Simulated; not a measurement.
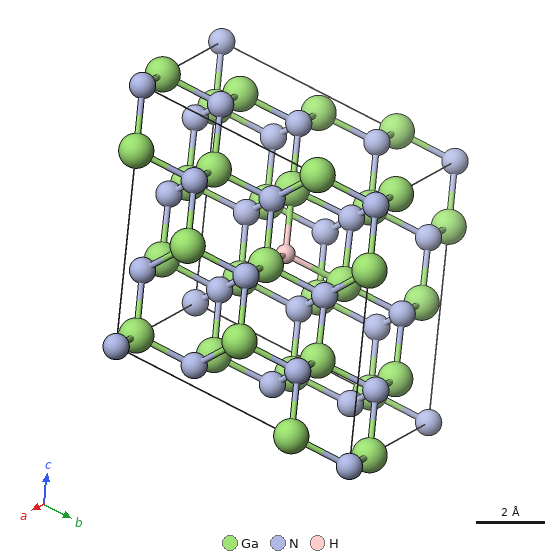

Shown here is a ball-and-stick view of the crystal, taken slightly off an axis. The supercell is outlined; an atom on or near a face, edge or corner is repeated at each equivalent position. The host is GaN, in a cell of 32 sites, and the cell is neutral.

### What imperfection does the supercell contain?

An interstitial hydrogen atom. It is bonded to four Ga in a tetrahedral arrangement at about 2.0 Å.

Computed with DFT PBE, scalar-relativistic, plane waves, PAW. Settings: a basis cut at 420 eV, a 2×2×2 grid in reciprocal space, Gaussian smearing of 0.01 eV, collinear spins.

### Does the defect carry a magnetic moment?

Yes, a net moment of 1.0 μB per cell in this solution.

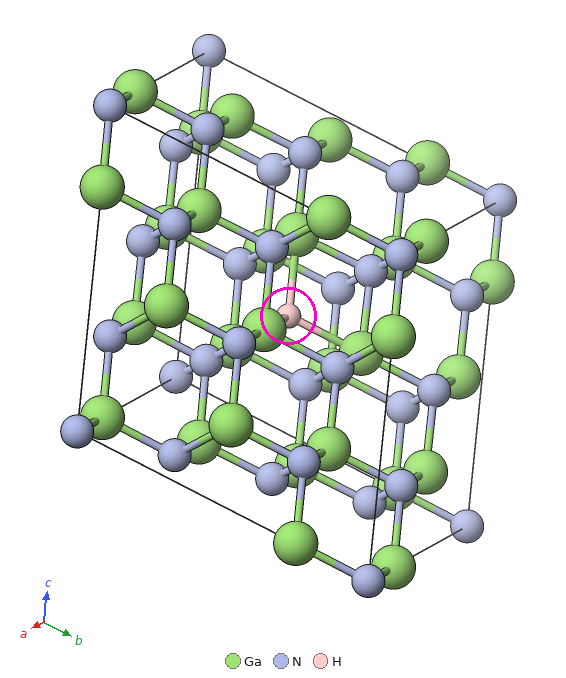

The same cell with a ring at the defect's site.

The atoms were relaxed in the host's cell with DFT PBE, scalar-relativistic, plane waves, PAW.

Cost: the PBE relaxation behind this (33 atoms in its input) took 66 s on 4 threads (processor not recorded). The command was `dft run input.yaml --threads 4 --pin off --max-ram 6144MiB --backend cpu --events-out ev --progress --plain --runs-dir out`. The program was a development build.
